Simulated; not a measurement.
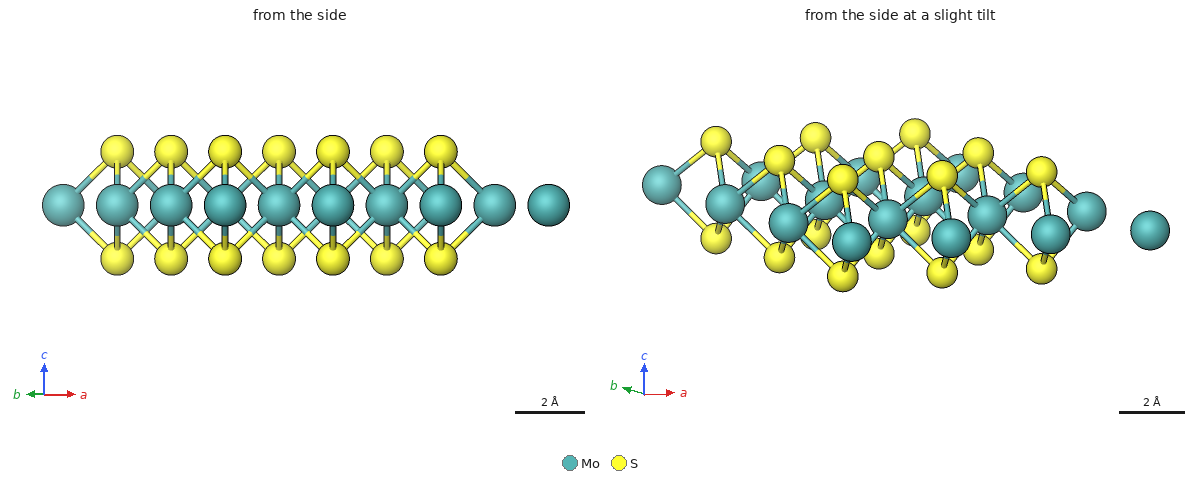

A ball-and-stick picture of a periodic sheet, seen from the side and from the side at a slight tilt. The surface normal points up in side views; the vacuum is left out. 3×3 cells are drawn in the plane, with atoms at the edges repeated.

The cell holds 1 Mo, 2 S.

> Which elements lie outermost on each side?

The top face ends in S, the bottom face in S. The two faces are alike.

> What height do the atoms span?

About 3.1 Å from the lowest to the highest atom.

> Write the layer sequence, upper face first.

Three planes: S / Mo / S.

> Describe the coordination and connectivity.

The Mo atoms are each bonded to six S in a trigonal prismatic arrangement at about 2.4 Å. The neighbours of S are three Mo in a trigonal pyramidal arrangement at about 2.4 Å. Some metal-metal contacts may not be counted. The contacts within bonding distance build MoS2 layers parallel to the surface.

It goes back to a structure based on an entry of the Materials Project. The structure drawn was relaxed with the program, DFT PBEsol, scalar-relativistic, plane waves, PAW.

A run of the PBEsol cell relaxation behind this (3 atoms in its input) took 41 s (wall time) on one thread of AMD EPYC 7R43 (Zen 3), with a peak memory of 0.47 GiB. The host was shared with other jobs. The program was a development build.
